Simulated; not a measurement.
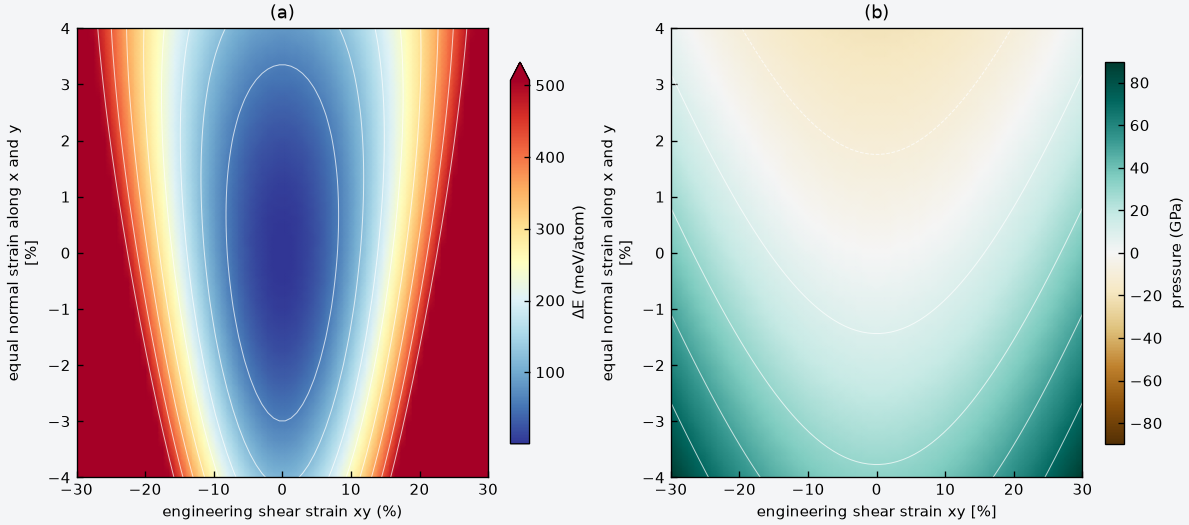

Rh (Fm-3m, No. 225; 1 atom in the cell). 
- The energy is mapped over two homogeneous strains (x, y and z along the cube axes).
- Coordinates scanned: (1) engineering shear strain xy; (2) equal normal strain along x and y.
- Nothing is relaxed (symmetry fixes all fractional coordinates).
- The grid has 7 × 7 points; 28 points were computed and 21 follow by symmetry.
- Points are written as (first, second).
- All energies are given in meV/atom relative to the lowest grid point.
- All numbers below come from DFT LDA, scalar-relativistic, plane waves, PAW. Settings: cutoff 420 eV, k-mesh 20×20×20, gaussian smearing 0.15 eV, no spin polarisation.

Panel (a) is the energy and panel (b) the computed pressure on the same grid.

Drawn: a smooth colour map with a few white contour lines, one colour for all values above the top of the scale. Between grid points the surface is interpolated.

### How does the pressure vary over the map, and what is it at the lowest grid point?

It runs from −20 GPa at (0 %, 4.00 %) to 90 GPa at (−30 %, −4.00 %). At the lowest grid point, (0 %, 0.00 %), it is 0 GPa.

PAW datasets: the set soft_1.

The run behind this needed 9.5 min of wall time on one thread of Arm Neoverse N1. Command: `dft run input.yaml --threads 1 --pin off --max-ram 2048MiB --backend cpu --events-out ev --progress --plain --runs-dir out`. The host was shared with other jobs. The program was a development build.
